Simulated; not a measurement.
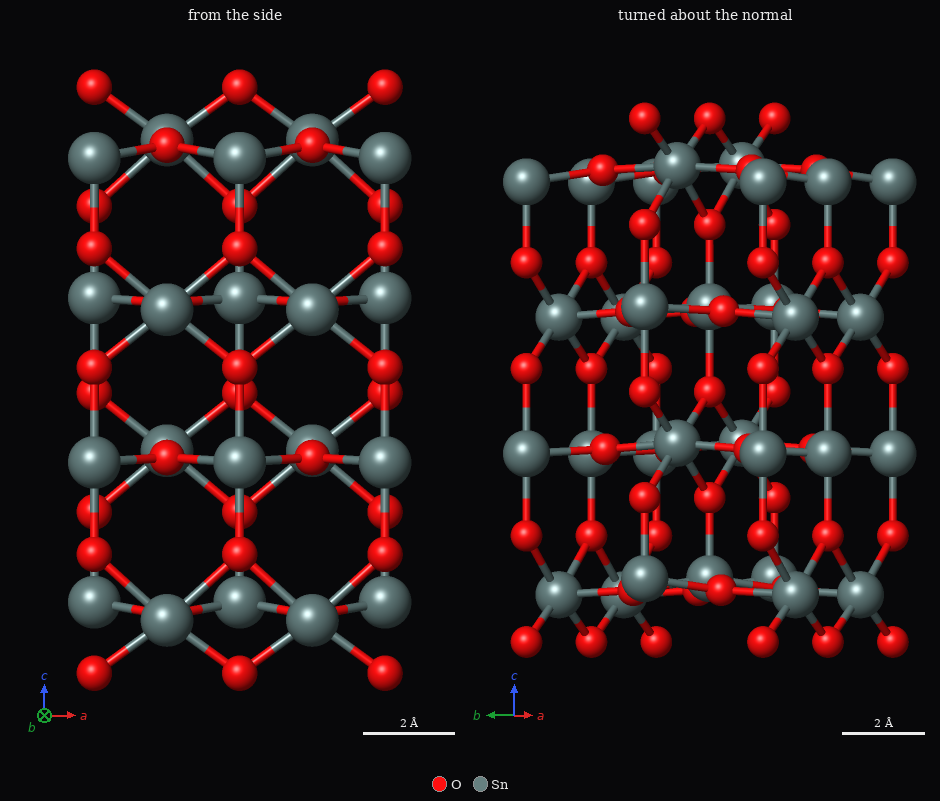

A ball-and-stick picture of a periodic slab, seen from the side and turned about the normal. The surface normal points up in side views; the vacuum is left out. 2×1 cells are drawn in the plane, with atoms at the edges repeated.

The cell holds 8 Sn, 16 O. The slab was cut from bulk SnO2 (P4_2/mnm).

How is each face terminated?

Answer. The top face ends in O, the bottom face in O. The two faces are alike.

Read the thickness off the scale bar.

Answer. About 13 Å from the lowest to the highest atom.

Give the Miller indices of the face.

Answer. (1 1 0).

The numbers come from an electronic-structure code, DFT r2SCAN, scalar-relativistic, plane waves, PAW, using a cutoff energy of 500 eV, k-point mesh 8×4×1, Gaussian smearing of 0.05 eV, no spin polarisation.

How do the band edges align with the vacuum level on the upper side?

Answer. The valence edge lies 7.83 eV below it (ionisation potential) and the conduction edge 6.41 eV (electron affinity). These are Kohn-Sham band edges, only estimates of the true removal and addition energies, and on cut faces they can belong to dangling-bond states in place of the bulk bands.

The initial geometry was a structure based on an entry of the Materials Project, from which, or from its relaxed cell, a slab was cut. The atoms were relaxed in a fixed cell with the program, DFT r2SCAN, scalar-relativistic, plane waves, PAW.

The r2SCAN relaxation behind this (24 atoms in its input) needed 30 min of wall time on 2 threads of Intel Xeon at 2.5 GHz (Skylake/Cascade Lake), with a peak memory of 3.1 GiB. Command: `dft run input.yaml --threads 2 --pin off --max-ram 5120MiB --backend cpu --events-out ev --progress --plain --runs-dir out`. The host was shared, so the time is rough. The program was a development build.
